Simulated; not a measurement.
Cu

Input

```
crystal:
  lattice:
    - [-1.427395735, 1.427395735, 1.3410790631]
    - [1.427395735, -1.427395735, 1.3410790631]
    - [2.85479147, 2.85479147, 0.0]
  atoms:
    - { symbol: Cu, position: [-0.0146433338, -0.0664107987, 0.0] }
    - { symbol: Cu, position: [0.5146433338, 0.5664107987, 0.5] }
basis:
  ecutwfc: 520.0
kpoints:
  mp_grid: { grid: [20, 20, 12] }
hamiltonian:
  xc: lda
  pseudopotentials: { kind: paw, paw: { folder: soft_1 } }
scf:
  occupations: { method: gaussian, width: 0.15 }
output:
  forces: true
  stress: true
  eigenvalues: true
  write_density: true
  write_potential: true
  elf: true
  volumetric_format: npy
```

Launched as:

```sh
dft run input.yaml --threads 2 --pin off --max-ram 4096MiB --backend cpu --events-out ev --progress --plain --runs-dir out
```

Below, planes, directions and counts refer to the conventional cell (a = 2.42 Å, b = 4.04 Å, c = 2.42 Å, α = 90.00°, β = 112.80°, γ = 90.00°).

Space group P2₁/m; a point of a scan over the structure, not its minimum; a cell that goes back to a database of computed crystals (as listed there, or changed since), not necessarily the ambient phase; not relaxed (largest force 0.7 eV/Å); computed without spin polarisation; PAW files of the earlier set (soft_1).

The calculation used DFT LDA, scalar-relativistic, plane waves, PAW.

**What will maps of the valence pseudo-density and electron localisation function show?**

Cu–Cu (2.32 Å): ρ at the midpoint is about 0.4 e/Å³; the ELF is about 0.20 at the midpoint: no localised pair shows between them.
Cu–Cu (2.42 Å): ρ is about 0.34 e/Å³ halfway; the ELF is about 0.20 at the midpoint; no localised pair shows between them.
Cu–Cu (2.56 Å): the density is about 0.27 e/Å³ at the midpoint; the ELF is about 0.20 at the midpoint: no shared electron pair shows on this line.

**Metal or insulator at this level of theory?**

It is metallic or semimetallic at this level of theory: no gap opens.

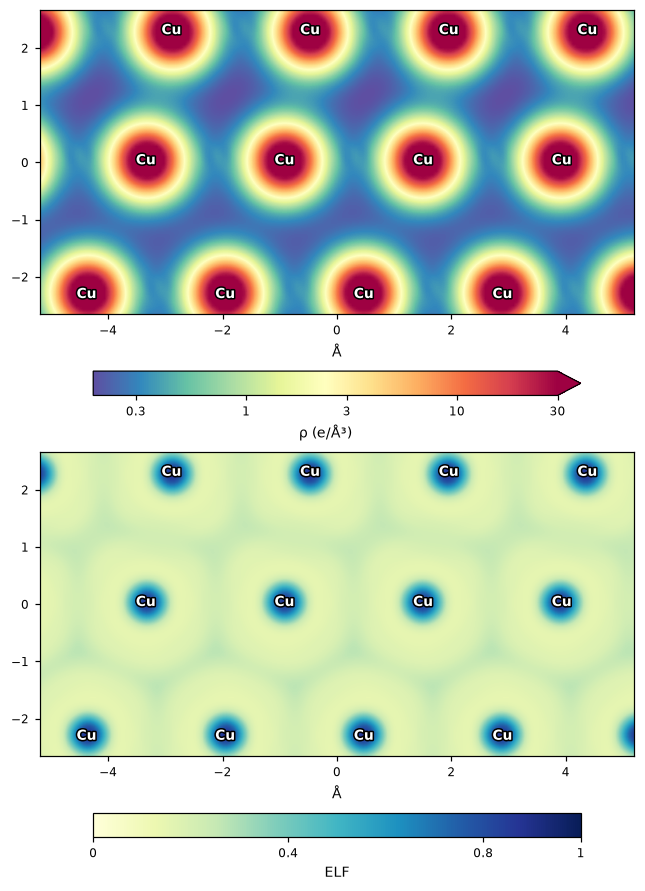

Computed valence pseudo-density and electron localisation function on the (110) plane of the conventional cell, in this order. 

Core electrons are frozen (PAW), and the valence fields are smoothed inside the atomic spheres.

Timing: the LDA single point behind this (2 atoms in its input) took 47 s on 2 threads of Arm Neoverse V1, with a peak memory of 0.91 GiB. The host was shared, and the program was a development build.
